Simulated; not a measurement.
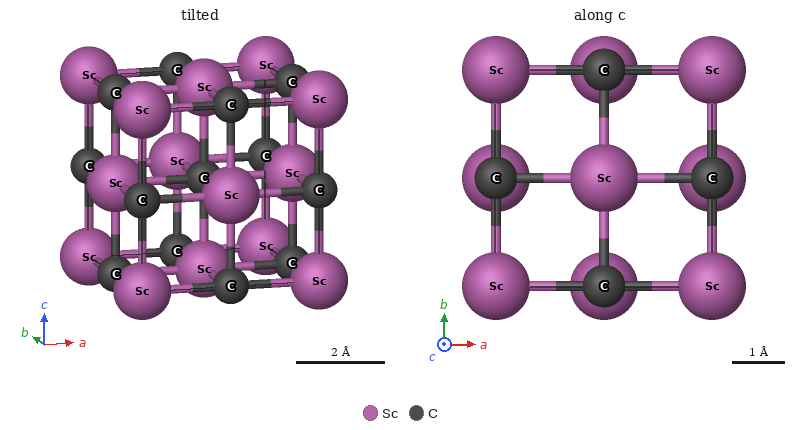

Shown here is a ball-and-stick view of the crystal, taken slightly off an axis and along the c axis. The parallelepiped is the conventional unit cell.

Q: Find the formula by counting the atoms in the cell.

A: ScC. The cell holds 4 Sc, 4 C, counting shared atoms by their share.

Q: Space group?

A: Fm-3m (No. 225), with Sc on 4a and C on 4b.

Q: Which known structure type is this?

A: Rock salt (NaCl type).

Q: What is the coordination of C?

A: Six Sc in an octahedral arrangement at about 2.1 Å.

Q: Does the bonding give isolated units, chains, sheets or a framework?

A: The bonds build a three-dimensional framework.

The starting point was a structure listed in the Materials Project. Earlier steps of the study may have refined or changed the cell and positions. It was set up as input for a calculation with the program.

Timing: the LDA single point behind this (2 atoms in its input) lasted 0.03 s of wall time on one thread (processor not recorded). Command: `dft run input.yaml --threads 1 --pin off --max-ram 1331MiB --backend cpu --events-out ev --progress --plain --runs-dir out`. The program was a development build.
